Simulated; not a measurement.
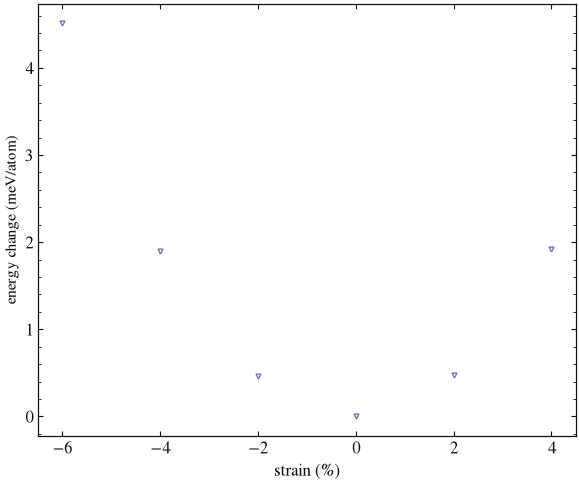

The figure shows the energy change against strain.

Computed with an electronic-structure code: energy, stress and cell of a relaxed crystal along a series of strains, atoms and what the cell freedom names relaxed within the symmetry; stress is positive in compression; plane waves with PAW datasets, Γ-centred k mesh; energies extrapolated to zero smearing. Level: r2SCAN, no spin polarisation.

**For which of these solids was it computed?**
A. Cu, P6_3/mmc (No. 194), 11.5 Å³/atom, strain kind clamped c
B. ZrS₂, P-3m1 (No. 164), 24.0 Å³/atom, strain kind clamped c
C. AlGaN₂, P3m1 (No. 156), 10.9 Å³/atom, strain kind isotropic
D. SnO, P4/nmm (No. 129), 17.9 Å³/atom, strain kind uniaxial a

D, SnO: energy change from 0.00 meV/atom to 4.51 meV/atom. The others give: ZrS₂, energy change from 0.00 meV/atom to 1.51 meV/atom; Cu, energy change from 0.00 meV/atom to 46.50 meV/atom; AlGaN₂, energy change from 0 meV/atom to 272 meV/atom.

For Cu, limits of the calculation: given cell holds a small stress on this mesh.

For SnO, limits of the calculation: a crossing between the sampled k points may be missed.

Timing: 27 timed runs behind this (inputs of 2 to 4 atoms) needed 6.3 s to 5.5 min of wall time each (median 53 s), on one thread of various Arm Neoverse and Intel Xeon processors. The hosts were shared, so the times are rough. The program was a development build.
